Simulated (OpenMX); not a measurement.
## A series of single points on CaS

System: CaS (2 atoms in the cell).
Method: Kohn-Sham DFT of a periodic cell, PBE, OpenMX 2013 PBE set, no spin polarisation (OpenMX 3.8.5).

The 7 runs differ only in the geometry, by an even scaling of the cell at fixed fractional positions. The structure derives from an entry of the Crystallography Open Database.

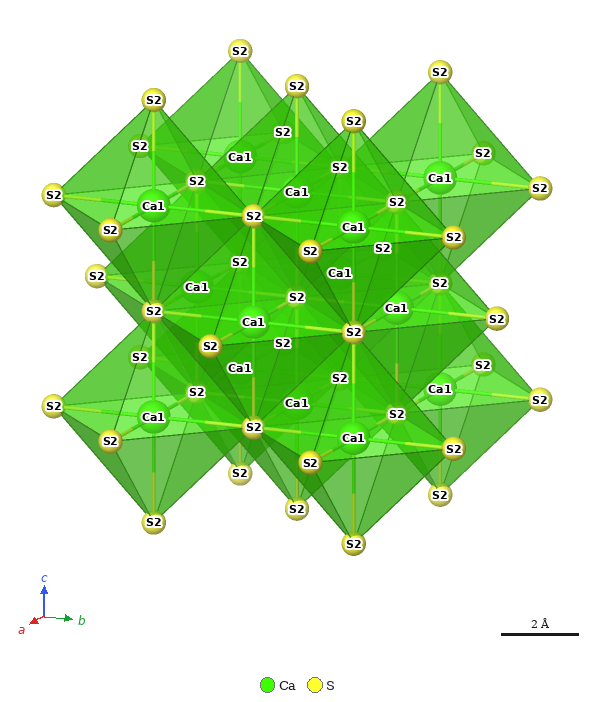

Figure 1. The structure of run 4 (polyhedral view of the cell 4 times as large as that of the calculation, set on its symmetry axes, seen slightly off an axis; polyhedra are completed across the faces of the cell; atoms are numbered from 1 in the order of the input).

### Input of run 4
```
System.CurrrentDirectory             ./
System.Name                          CaS
DATA.PATH                            ./DFT_DATA13
level.of.stdout                      1
level.of.fileout                     0
Species.Number                       2
<Definition.of.Atomic.Species
  Ca  Ca9.0-s3p2d1           Ca_PBE13
  S   S7.0-s2p2d1f1          S_PBE13
Definition.of.Atomic.Species>

Atoms.Number                         2
Atoms.SpeciesAndCoordinates.Unit     FRAC
<Atoms.SpeciesAndCoordinates
    1  Ca    0.0000000000    0.0000000000    0.0000000000   5.000  5.000
    2  S     0.5000000000    0.5000000000    0.5000000000   3.000  3.000
Atoms.SpeciesAndCoordinates>

Atoms.UnitVectors.Unit               Ang
<Atoms.UnitVectors
     0.0000000000    2.8430000000    2.8430000000
     2.8430000000    0.0000000000    2.8430000000
     2.8430000000    2.8430000000    0.0000000000
Atoms.UnitVectors>

scf.XcType                           GGA-PBE
scf.SpinPolarization                 off
scf.ElectronicTemperature            580.226
scf.energycutoff                     300.0
scf.maxIter                          100
scf.EigenvalueSolver                 band
scf.Kgrid                            9 9 9
scf.Mixing.Type                      rmm-diisk
scf.Init.Mixing.Weight               0.05
scf.Min.Mixing.Weight                0.001
scf.Max.Mixing.Weight                0.3
scf.Mixing.History                   25
scf.Mixing.StartPulay                8
scf.criterion                        1.0e-8
MD.Type                              nomd
```

Command:
```bash
openmx CaS.dat -nt 1 > CaS.std
```

Run 2 has the same physical settings and fractional positions; its lattice vectors (Å) are:
```
   0.000000    2.804576    2.804576
   2.804576    0.000000    2.804576
   2.804576    2.804576    0.000000
```

### Results, with one run withheld

```csv
run,volume per atom (Å³),"free energy per atom, from the lowest run given (meV)",gap on the mesh (eV)
1,21.600,27.21,2.15
2,22.060,?,?
3,22.519,5.87,2.25
4,22.979,1.18,2.30
5,23.439,0.00,2.34
6,23.898,1.90,2.38
7,24.358,6.66,2.41
```

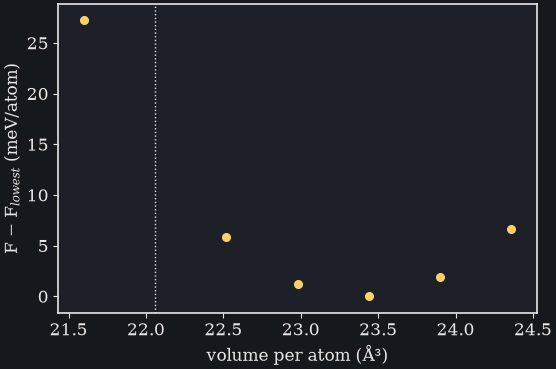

Figure 2. Free energy per atom of the runs given; the dotted line marks run 2.

Fit the runs given and predict run 2.

A cubic polynomial in V^(−2/3) (the Birch–Murnaghan form), fitted to the 6 runs given, misses them by at most 0.01 meV per atom. With x = V^(−2/3) − 0.12328 Å⁻², it reads F = 0.53882 + 1197.5 x + 6.1854e+05 x² + 7.4785e+05 x³ (meV per atom). At run 2 it gives 14.39 meV per atom, and the run itself gives 14.35. The fit has its minimum at 23.378 Å³ per atom, where V d²F/dV² gives 56.2 GPa: the bulk modulus at this level, since symmetry fixes the shape and the positions. The gap on the mesh goes, without turning, from 2.15 eV in run 1 to 2.41 eV in run 7; run 2 has 2.20 eV. These are gaps of this functional on this mesh, which can miss the band edges; they aren't the measured gap.

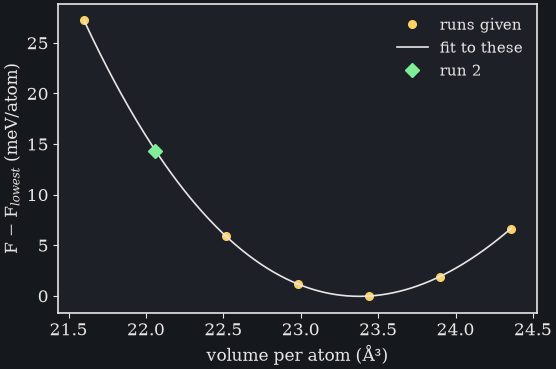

Figure 3. The fit and the withheld run.

### Some lines of the output (run 2)
```
[...]
  Cell_Volume =    297.733919760545 (Bohr^3)
        Total energy (Hartree) at MD = 1
   kloop=0
   kloop=1
   kloop=364
```

Notes: With a small basis of atomic orbitals these values can differ much from converged plane-wave results.

Timing: 7 timed runs behind this (PBE single point; inputs of 2 atoms) needed 75 to 93 s of wall time each (median 78 s), on one thread of Arm Neoverse V1. The hosts were shared with other jobs.
